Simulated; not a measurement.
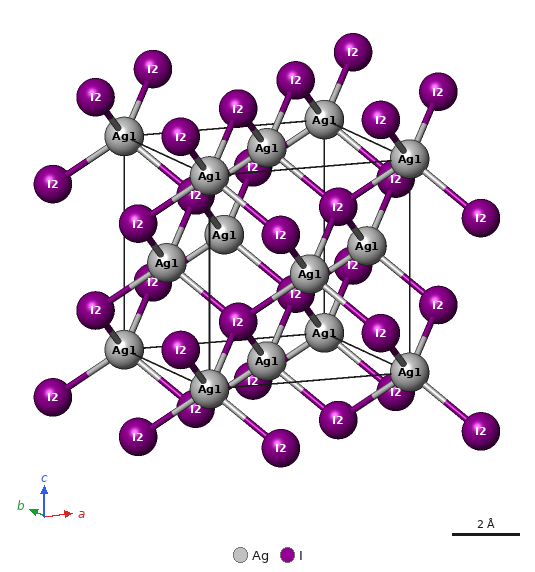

This is the input geometry for a relaxation of a crystal of AgI (set up in F-43m). The picture is a ball-and-stick view of the conventional cell (4 times the calculation's cell), seen slightly off an axis. Lengths and directions refer to the drawn axes.

Level of theory: DFT PBE, scalar-relativistic, plane waves, PAW.

Input file:
```yaml
crystal:
  lattice:
    - [0.0, 3.28209567, 3.28209567]
    - [3.28209567, 0.0, 3.28209567]
    - [3.28209567, 3.28209567, 0.0]
  atoms:
    - { symbol: Ag, position: [0.0, 0.0, 0.0] }
    - { symbol: I, position: [0.75, 0.75, 0.75] }
basis:
  ecutwfc: 420
kpoints:
  mp_grid: { grid: [8, 8, 8] }
hamiltonian:
  xc: pbe
scf:
  occupations: { method: gaussian, width: 0.02 }
output:
  forces: true
  stress: true
  eigenvalues: true
  write_density: true
  write_potential: true
  elf: true
  volumetric_format: npy
relax:
  adjacent_minimum: "off"
  f_tol: 0.01
  max_steps: 80
  cell: { stress_tol: 0.05 }
```

Launched with:
```bash
dft run input.yaml --threads 1 --pin off --max-ram 2048MiB --backend cpu --events-out ev --progress --plain --runs-dir out
```

> Where does the relaxation end?

No atom moves by more than 0.005 Å relative to the cell. Cell: a = b = c 6.564 → 6.628 Å (+1.0 %). Volume +3.0 %. Among the contacts that change: Ag1–I2 2.842 → 2.870 Å. The space group stays F-43m (No. 216). After 1 accepted move (2 points after the start) the energy has fallen by 2.6 meV per atom. All forces vanish by symmetry, so only the cell relaxes. The pressure goes from 0.81 to 0.00 GPa. The SCF was repeated once at an unchanged geometry on a basis and grid sized afresh for the cell, which shifted the energy by 0.2 meV per atom at most.

History of the run:

```csv
step,"E − E(0), meV/atom","pressure, GPa","volume, Å³/atom",note
0,0.00,0.81,35.355,
1,-2.38,0.00,36.401,
2,-2.56,0.00,36.401,"same geometry, new basis"
```

The end point in the same view:

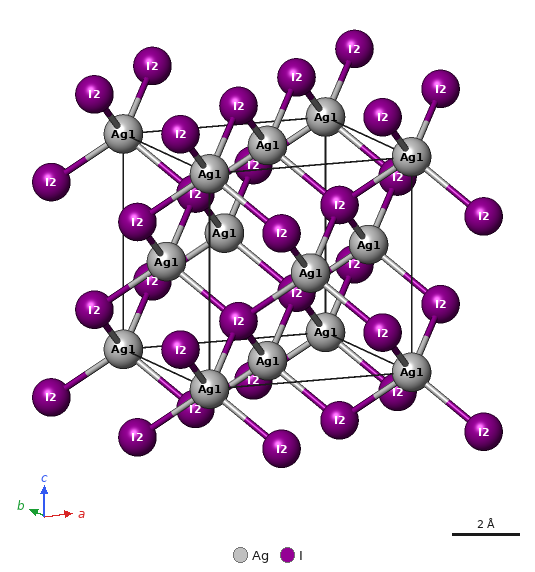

Time and hardware: the PBE cell relaxation behind this (2 atoms in its input) took 6 s of wall time on one thread of AMD EPYC 9R45 (Zen 5). The host was shared with other jobs. The program was a development build.
